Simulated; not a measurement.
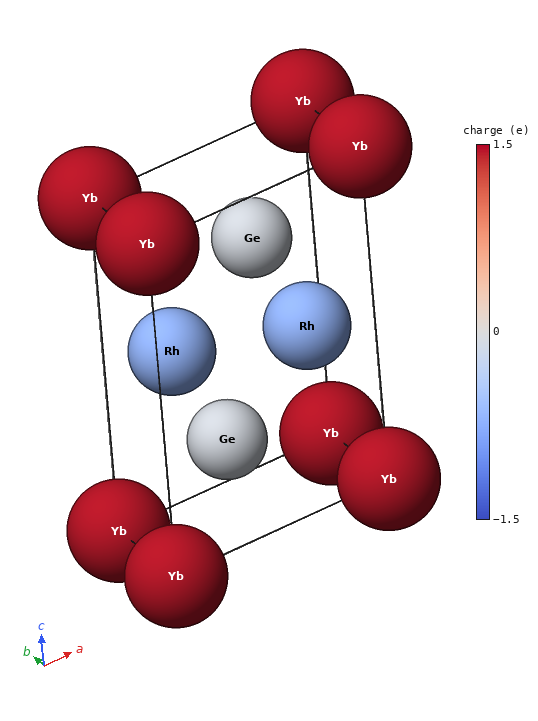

Spheres-only drawing of the structure, looking slightly off an axis. The lines enclose the simulation cell; boundary atoms appear with their images. The atoms of this YbGe$_{2}$Rh$_{2}$ cell are coloured by their Bader charge.

Computational set-up: DFT, PAW plane waves, PBE, plane waves up to 420 eV, a 6×6×6 k-point grid, Fermi-Dirac smearing of 0.1 eV, no spin polarisation (a spin-restricted run, not always the ground state).

What do the colours say about charge transfer?

Answer. Most positive: Yb; most negative: Rh. Charges: about Yb +1.4 e; Ge -0.1 e; Rh -0.7 e.

The model is a structure as deposited in the Crystallography Open Database, scaled to 104.5 % of the listed volume; its atoms and cell weren't optimised. A calculation with the program used it as input.

At this level of theory the cell isn't at rest (compressed, at 5 GPa), so its distances can differ from those at equilibrium, the more so the softer the solid.

Run time: the run behind this (5 atoms in its input) needed 63 s on one thread (processor not recorded). The program was a development build.
